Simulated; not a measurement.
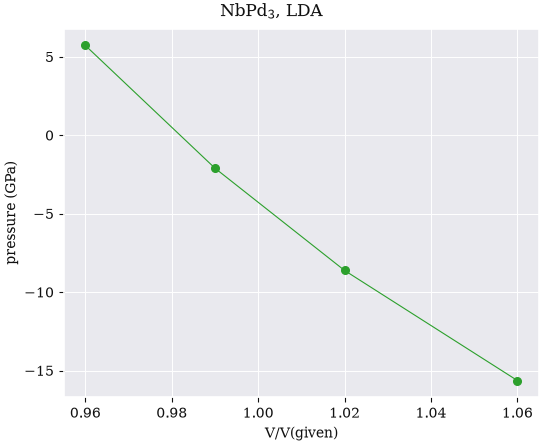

The plot gives the computed pressure against V/V(given) for NbPd₃, space group I4/mmm (No. 139).

Structure:
```cif
data_structure
_symmetry_space_group_name_H-M 'P 1'
_symmetry_Int_Tables_number 1
_cell_length_a 4.8300
_cell_length_b 4.8300
_cell_length_c 4.8300
_cell_angle_alpha 132.766
_cell_angle_beta 132.766
_cell_angle_gamma 69.022
_cell_volume 59.61
loop_
_atom_site_label
_atom_site_type_symbol
_atom_site_fract_x
_atom_site_fract_y
_atom_site_fract_z
_atom_site_occupancy
Nb1 Nb 0.00000 0.00000 0.00000 1
Pd1 Pd 0.75000 0.25000 0.50000 1
Pd2 Pd 0.25000 0.75000 0.50000 1
Pd3 Pd 0.50000 0.50000 0.00000 1
```

Calculation: periodic Kohn-Sham DFT of a crystal at fixed atoms, scaled to the stated factor times the given cell; pressure positive in compression. Level: LDA.

```json
{"setting": "method", "value": "frozen-core PAW"}
{"setting": "relativity", "value": "scalar"}
{"setting": "k mesh", "value": "15×15×15"}
{"setting": "occupations", "value": "Fermi–Dirac"}
{"setting": "smearing width", "value": "0.03 eV"}
{"setting": "wave cutoff", "value": "420 eV"}
{"setting": "PAW set", "value": "soft_2"}
```

V(given) is 14.90 Å³/atom.

From this curve and the settings, what does the calculation give for the largest field gradient Vzz at the same points?

The largest field gradient Vzz rises from −12.003 1e21 V/m² at V/V(given) 0.96 to −10.856 1e21 V/m² at 1.06.

| V/V(given) | largest field gradient Vzz (1e21 V/m²) |
| --- | --- |
| 0.96 | −12.003 |
| 0.99 | −11.624 |
| 1.02 | −11.277 |
| 1.06 | −10.856 |

Note: PAW files made with PBE; field gradient without spin-orbit coupling on heavy atoms; no gap: field gradients move with the k mesh; the atomic fractions, and in a volume scan the shape, are frozen while scaling, which makes layered, chain and framework solids too stiff.

Timing: 4 timed runs behind this (inputs of 4 atoms) took 24 to 40 s of wall time each, on one thread of AMD EPYC 7R43 (Zen 3). Launch command: `dft run input.yaml --threads 1 --pin off --max-ram 4096MiB --backend cpu --events-out ev --progress --plain --runs-dir out`. The hosts were shared, and the program was a development build.
